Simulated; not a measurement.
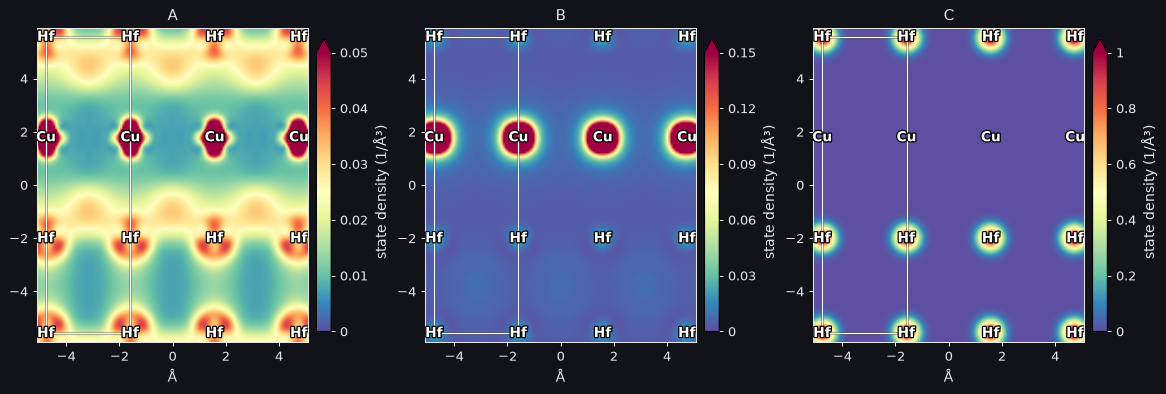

Hf$_{2}$Cu: densities of the states in three energy windows, on the (100) plane of the conventional cell.

Space group I4/mmm; not relaxed (largest force 0.7 eV/Å); the calculation finds a residual pressure of about 2 GPa at this fixed cell.

Level of theory: DFT PBE, scalar-relativistic, plane waves, PAW.

In a PAW calculation such maps are meaningful between the atoms, not at the nuclei.

```xyz
6
Lattice="3.1695 0.0000 0.0000 0.0000 3.1695 0.0000 0.0000 0.0000 11.1333" Properties=species:S:1:pos:R:3 pbc="T T T"
Hf    0.0000    0.0000    3.7853
Hf    1.5848    1.5848    9.3520
Hf    1.5848    1.5848    1.7813
Hf    0.0000    0.0000    7.3480
Cu    0.0000    0.0000    0.0000
Cu    1.5848    1.5848    5.5667
```

**The windows, about the Fermi level, are −11.84 to −11.69 eV, −5.3 to −2.6 eV and −1.2 to 0.0 eV. Which panel shows which?**

Panel A: −1.2 to 0.0 eV, the filled states just under the Fermi level, mainly Hf 5d (85 %).
Panel B: −5.3 to −2.6 eV, the middle third of the occupied valence band, mainly Cu 3d (75 %) and Hf 5d (15 %).
Panel C: −11.84 to −11.69 eV, a separate group of bands, mainly Hf 4f (over 95 %).
The characters are Löwdin shares on a minimal set of atomic orbitals.

Timing: of two timed runs behind this (inputs of 3 atoms), the shorter needed 35 s of wall time and the longer 82 s, on one thread of Arm Neoverse N1. Launch command: `dft run input.yaml --threads 1 --pin off --max-ram 2560MiB --backend cpu --events-out ev --progress --plain --runs-dir out`. The hosts were shared with other jobs. The program was a development build.
